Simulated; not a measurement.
Given this structure:

```
CELL_PARAMETERS angstrom
4.16380 0.00000 0.00000
0.00000 4.16380 0.00000
0.00000 0.00000 5.67785
ATOMIC_POSITIONS crystal
Al 0.00000 0.00000 0.00000
As 0.00000 0.50000 0.25000
Al 0.50000 0.50000 0.50000
As 0.50000 0.00000 0.75000
```

Before looking at a picture, describe the arrangement of atoms.

Answer. Formula: AlAs. Symmetry: I-4m2 (No. 119), body-centred tetragonal lattice. The cell holds 4 atoms (2 Al, 2 As), Z = 2. The polyhedra are AlAs4 tetrahedra; they share corners. The Al atoms are each bonded to four As in a tetrahedral arrangement at 2.52 Å. Each As atom has four Al in a tetrahedral arrangement at 2.52 Å around it. The bonds build a three-dimensional framework.

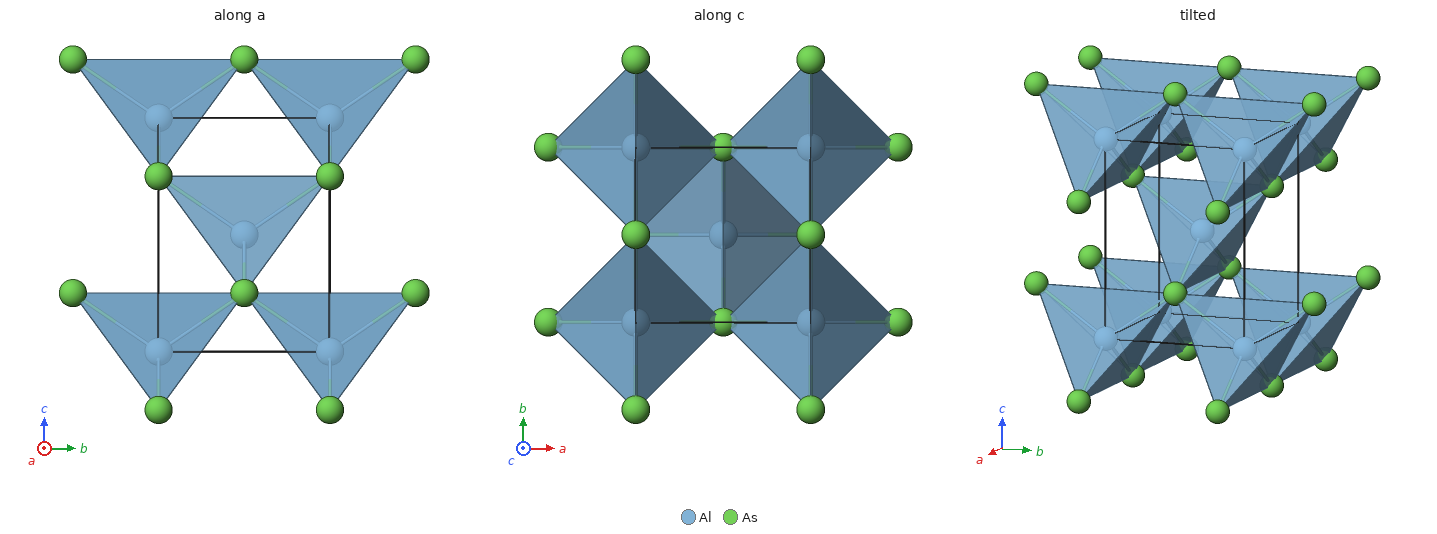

The figure gives a polyhedral picture of the atoms, viewed along the a axis, along the c axis and slightly off an axis. The lines enclose the conventional unit cell; boundary atoms appear with their images. Some neighbours outside the box are added.

Origin of the cell: a structure based on an entry of the Crystallography Open Database. The cell was then strained or its atoms displaced on purpose. The program was used for an electronic-structure calculation on it.

At this level of theory the cell isn't at rest (stretched, at -5 GPa), so its distances can differ from those at equilibrium, the more so the softer the solid.

The HSE06 single point behind this (2 atoms in its input) took 59 s of wall time on 4 threads of Arm Neoverse N1, with a peak memory of 1.3 GiB. The command was `dft run input.yaml --threads 4 --pin off --max-ram 5529MiB --backend cpu --events-out ev --progress --plain --runs-dir out`. The host was shared with other jobs. The program was a development build.
